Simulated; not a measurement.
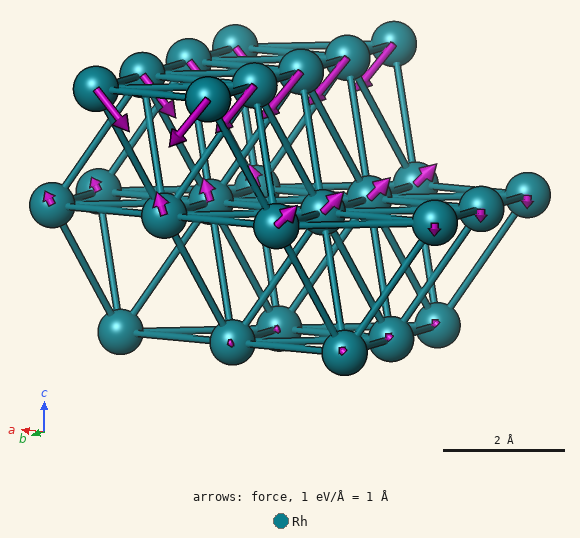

Starting geometry of a slab of composition Rh (cut from the Fm-3m phase) with the computed forces as purple arrows. The picture is a ball-and-stick view of the atoms within 5.8 Å of the atom that moves most (axes of the 1 × 3 repeat of the cell, outlined in the plane, without the vacuum (origin shifted)), seen from a free direction.

Case: stripe over 2 of 6 cells, two steps. 12 atoms are held fixed.

All numbers below come from DFT PBE, scalar-relativistic, plane waves, PAW.

Input
```yaml
crystal:
  lattice:
    - [16.2492207382, 0.0, 0.0]
    - [-1.3541017282, 2.3453729918, 0.0]
    - [0.0, 0.0, 20.8449554503]
  atoms:
    - { symbol: Rh, position: [0.0, 0.0, 0.0719598564] }
    - { symbol: Rh, position: [0.0555555556, 0.6666666667, 0.1780401436] }
    - { symbol: Rh, position: [0.1111111111, 0.3333333333, 0.2841204309] }
    - { symbol: Rh, position: [0.1666666667, 0.0, 0.0719598564] }
    - { symbol: Rh, position: [0.2222222222, 0.6666666667, 0.1780401436] }
    - { symbol: Rh, position: [0.2777777778, 0.3333333333, 0.2841204309] }
    - { symbol: Rh, position: [0.3333333333, 0.0, 0.0719598564] }
    - { symbol: Rh, position: [0.3888888889, 0.6666666667, 0.1780401436] }
    - { symbol: Rh, position: [0.4444444444, 0.3333333333, 0.2841204309] }
    - { symbol: Rh, position: [0.5, 0.0, 0.0719598564] }
    - { symbol: Rh, position: [0.5555555556, 0.6666666667, 0.1780401436] }
    - { symbol: Rh, position: [0.6111111111, 0.3333333333, 0.2841204309] }
    - { symbol: Rh, position: [0.6666666667, 0.0, 0.0719598564] }
    - { symbol: Rh, position: [0.7222222222, 0.6666666667, 0.1780401436] }
    - { symbol: Rh, position: [0.7777777778, 0.3333333333, 0.2841204309] }
    - { symbol: Rh, position: [0.8333333333, 0.0, 0.0719598564] }
    - { symbol: Rh, position: [0.8888888889, 0.6666666667, 0.1780401436] }
    - { symbol: Rh, position: [0.9444444444, 0.3333333333, 0.2841204309] }
    - { symbol: Rh, position: [0.0, 0.0, 0.3902007182] }
    - { symbol: Rh, position: [0.1666666667, 0.0, 0.3902007182] }
    - { symbol: Rh, position: [0.3333333333, 0.0, 0.3902007182] }
    - { symbol: Rh, position: [0.5, 0.0, 0.3902007182] }
    - { symbol: Rh, position: [0.6666666667, 0.0, 0.3902007182] }
    - { symbol: Rh, position: [0.8333333333, 0.0, 0.3902007182] }
    - { symbol: Rh, position: [0.0555555556, 0.6666666667, 0.4962810055] }
    - { symbol: Rh, position: [0.2222222222, 0.6666666667, 0.4962810055] }
basis:
  ecutwfc: 420
kpoints:
  mp_grid: { grid: [2, 12, 1] }
hamiltonian:
  xc: pbe
scf:
  occupations: { method: gaussian, width: 0.1 }
output:
  forces: true
  eigenvalues: true
  populations: true
  write_density: true
  write_potential: true
  elf: true
  volumetric_format: npy
relax:
  adjacent_minimum: "off"
  f_tol: 0.02
  max_steps: 45
  constraints: [{ sites: [0, 1, 3, 4, 6, 7, 9, 10, 12, 13, 15, 16] }]
efield:
  axis: 3
  dipole_correction: true
  ramp_width: 0.04
```

Launched with:
```bash
dft run input.yaml --threads 4 --pin off --max-ram 11264MiB --backend cpu --events-out ev --progress --plain --runs-dir out
```

> What follows when this structure is relaxed?

It isn't relaxed: the largest force vector, on Rh25, is 1.07 eV/Å. The final displacements follow the starting forces only in part (cosine between the two patterns 0.75). The largest move is that of Rh25, 0.17 Å at 28° to the normal (−c side). The cell stays as it was. Some distances before and after: Rh20–Rh25 2.708 → 2.601 Å, Rh25–Rh26 2.708 → 2.612 Å, Rh20–Rh26 2.708 → 2.630 Å, Rh19–Rh20 2.708 → 2.778 Å. Over 3 geometry steps the energy falls by 0.193 eV per cell of the calculation. Largest force component left free by the constraints: 0.83 eV/Å at the start, 0.016 eV/Å at the end.

A run of the PBE relaxation behind this (26 atoms in its input) took 2.1 min on 4 threads of AMD EPYC 9R45 (Zen 5), with a peak memory of 4.6 GiB. The host was shared, so the time is rough. The program was a development build.
